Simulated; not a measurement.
# Al₁₄BN₁₆ (cell with a defect): what the fields show

```xyz
31
Lattice="-4.4032 -4.4032 4.4032 4.4032 -4.4032 -4.4032 4.4032 4.4032 4.4032" Properties=species:S:1:pos:R:3 pbc="T T T"
B    -4.3667   -4.3667    4.4074
Al    4.3834   -2.2527    2.2336
Al    2.2624   -4.4295   -2.2511
Al    0.0031   -6.6164    2.1712
Al   -2.2266   -2.2266    4.4285
Al   -0.0267   -0.0267    4.4279
Al    4.4326    2.2098    2.2455
Al    2.2292   -2.2311    4.3901
Al    4.4123   -0.0109    4.3834
Al    2.1721   -2.1739   -0.0130
Al   -0.0109   -4.3940    4.3835
Al    2.2098   -4.3738    2.2455
Al    2.1505   -0.0198    6.6368
Al   -0.0263   -2.1408    2.1521
Al    2.1899    0.0031    2.1713
N     5.3752   -1.0136    1.2222
N     3.4315   -3.4207    5.3683
N     3.2843   -1.1027    3.2894
N     1.1310   -3.3168   -1.1156
N     3.3005   -1.1188   -1.1137
N     1.1320   -5.5005    1.1343
N     3.2733   -3.2898    1.0985
N    -0.7836   -0.7836    7.7258
N     1.1133   -1.1299    5.5017
N    -1.0136   -3.4311    1.2222
N     0.9824   -0.9717    0.9651
N     3.3059    1.1320    1.1343
N     1.0864   -3.2722    3.2876
N    -3.4009   -3.4009    3.4262
N    -1.1347   -1.1347    3.3094
N     0.9592    0.9592    3.1919
```

Spin-polarised.

Method: DFT PBE, scalar-relativistic, plane waves, PAW.

In a PAW calculation such maps are meaningful between the atoms, not at the nuclei.

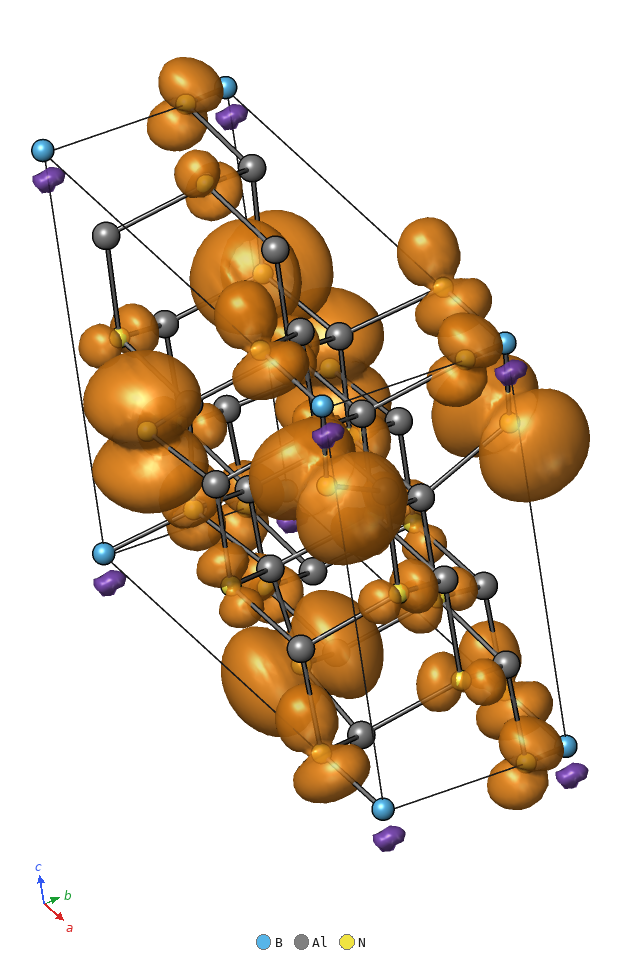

Figure 1. Isosurfaces of the spin density (up minus down) at +0.015 (orange) and −0.015 e/Å³ (purple), seen slightly off an axis. Sticks mark near contacts.

Question: Describe the spin distribution.

Answer: The largest spin moments sit on N: +0.4 μB (×4) in one cell of 31 atoms: parallel moments (a ferromagnetic arrangement) in this solution. The cell of the calculation (31 atoms) carries 3.0 μB of net spin moment.

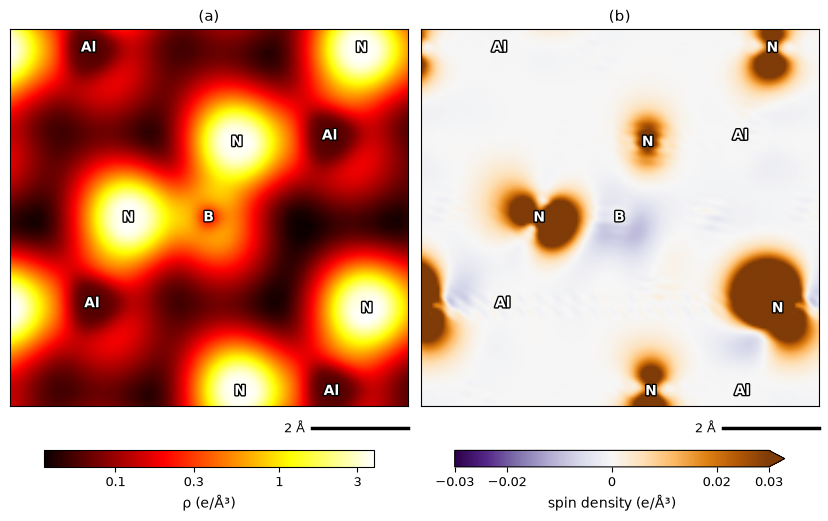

Figure 2. (a) valence pseudo-density; (b) spin density on the (011̄) plane of the calculation cell.

Question: Read the bonding off the picture.

Answer: The plane passes through B, Al and N nuclei. Al–N (1.89 Å): the density is about 0.7 e/Å³ at the midpoint. B–N (1.68 Å): the density is about 1.1 e/Å³ at the midpoint. Al–N (1.95 Å): ρ at the midpoint is about 0.64 e/Å³. Between the atoms the lowest density in this plane is 0.04 e/Å³.

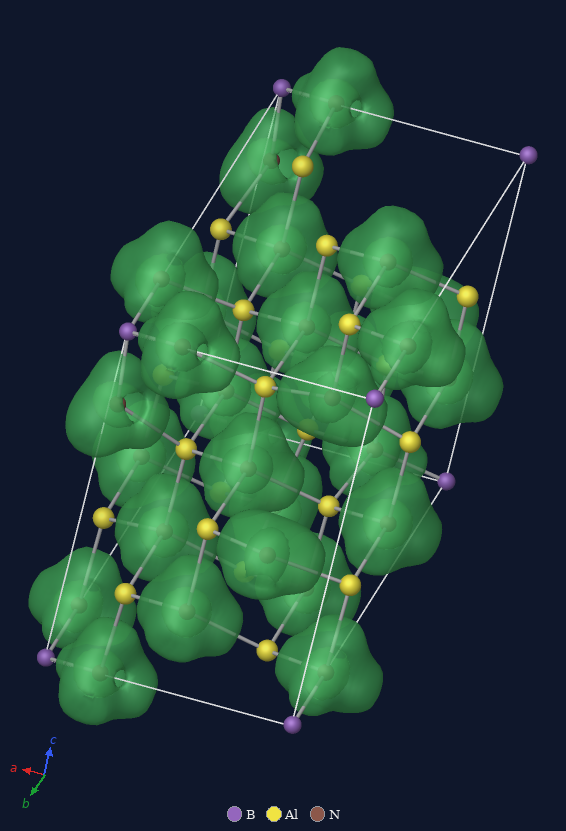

Figure 3. Isosurface of the electron localisation function at 0.75 (green), seen at an oblique angle. Core shells and regions of very low density are left out. Sticks mark near contacts.

Question: Where are the electrons localised?

Answer: The ELF exceeds this value in 16 regions on N in which the atom's valence shell and bonds are merged, counted in one cell of 31 atoms. Regions shared between cells count once. Along the contacts the grid gives the following. B–N (1.59 Å): the ELF peaks at about 0.90 between the atoms: a shared but strongly polarised pair. Al–N (1.86 Å): the ELF peaks at about 0.90 in the valence shell of N, 0.7 Å from its nucleus, and is about 0.90 at the midpoint.

Question: Metal or insulator at this level of theory?

Answer: It is gapped, with a Kohn–Sham gap of 0.63 eV at the computed k-points (the band edges may lie off the mesh, which would make the gap smaller).

Timing: the PBE relaxation behind this (31 atoms in its input) took 73 s on 4 threads of Arm Neoverse V1, with a peak memory of 0.99 GiB. Command: `dft run input.yaml --threads 4 --pin off --max-ram 8192MiB --backend cpu --events-out ev --progress --plain --runs-dir out`. The host was shared, so the time is rough. The program was a development build.
